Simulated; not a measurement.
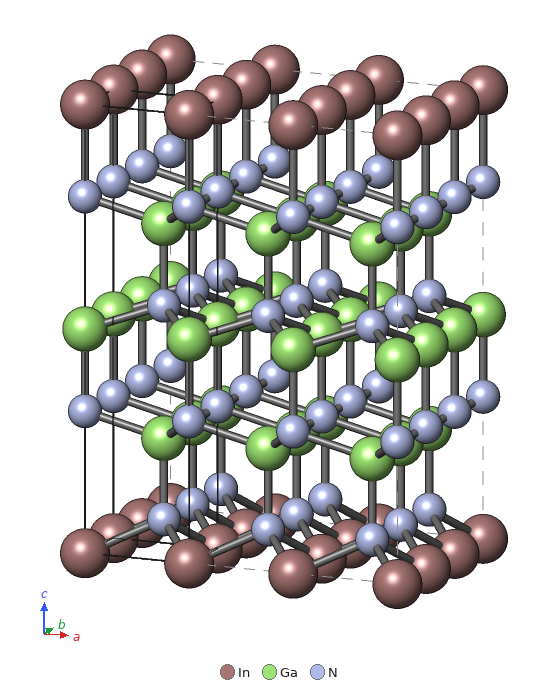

Drawn in the ball-and-stick manner and seen slightly off an axis. The solid frame is a single conventional unit cell within a 3×3×1 block.

Caption:

- The stoichiometry is InGa$_{3}$N$_{4}$.
- The lattice is primitive hexagonal and the space group P3m1 (No. 156).
- The cell holds 8 atoms (1 In, 3 Ga, 4 N), Z = 1.
- Each In atom has four N in a distorted tetrahedral arrangement around it. Ga bonds to four N in a tetrahedral arrangement.
- With all contacts inside bonding distance counted, the coordination numbers are N 4.
- The bonds build a three-dimensional framework.

The initial geometry was a structure listed in the Materials Project. It was relaxed with DFT r2SCAN, scalar-relativistic, plane waves, PAW under a constraint or pressure on the cell, so some stress remains.

Cost: the r2SCAN cell relaxation behind this (8 atoms in its input) took 2.2 min of wall time on 2 threads of virtual AMD Turin (Zen 5), with a peak memory of 0.79 GiB. The host was shared with other jobs. The program was a development build.
